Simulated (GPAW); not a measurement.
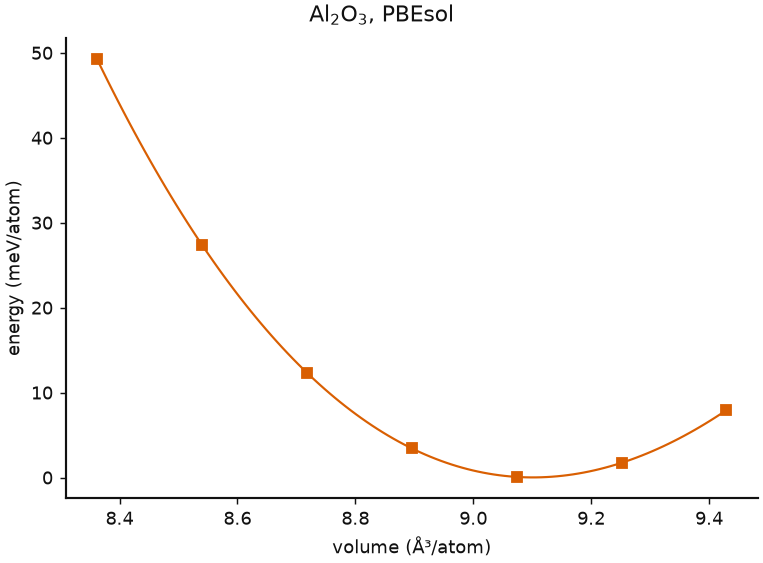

The plot gives the computed energy against volume for Al₂O₃, space group R-3 (No. 148).

Structure:
```
CELL_PARAMETERS angstrom
2.39880 1.38495 4.46271
-2.39880 1.38495 4.46271
0.00000 -2.76990 4.46271
ATOMIC_POSITIONS crystal
Al 0.69320 0.69320 0.69320
Al 0.30680 0.30680 0.30680
Al 0.50000 0.50000 0.50000
Al 0.00000 0.00000 0.00000
O 0.10797 0.39604 0.72036
O 0.27964 0.89203 0.60396
O 0.60396 0.27964 0.89203
O 0.39604 0.72036 0.10797
O 0.72036 0.10797 0.39604
O 0.89203 0.60396 0.27964
```

How it was computed, with GPAW 26.7.0: PAW DFT in plane waves, on a grid or in atomic orbitals, no spin polarisation; energies at scaled volumes of the given cell, shape and fractions fixed, counted from the fit's minimum, third-order Birch-Murnaghan fit. Level: PBEsol.

| setting | value |
| --- | --- |
| k mesh | 5×5×5 |
| occupations | Fermi–Dirac |
| smearing width | 0.05 eV |
| potentials | PAW data sets made by gpaw setup for the functional |
| wave cutoff | 800 eV |
| program settings | basis pw |

From this curve and the settings, what does the calculation give for the pressure at the same points?

The pressure falls from 22.76 GPa at volume 8.3619 Å³/atom to −7.66 GPa at 9.4294 Å³/atom, and changes sign near 9.10 Å³/atom.

| volume (Å³/atom) | pressure (GPa) |
| --- | --- |
| 8.3619 | 22.76 |
| 8.5398 | 16.33 |
| 8.7177 | 10.53 |
| 8.8956 | 5.28 |
| 9.0736 | 0.53 |
| 9.2515 | −3.77 |
| 9.4294 | −7.66 |

Note: the atomic fractions, and in a volume scan the shape, are frozen while scaling, which makes layered, chain and framework solids too stiff.

Cost: the PBEsol equation of state behind this (10 atoms in its input) took 19 min (wall time) on one thread of Intel Xeon at 2.7 GHz. The host was shared with other jobs, which can slow a run.
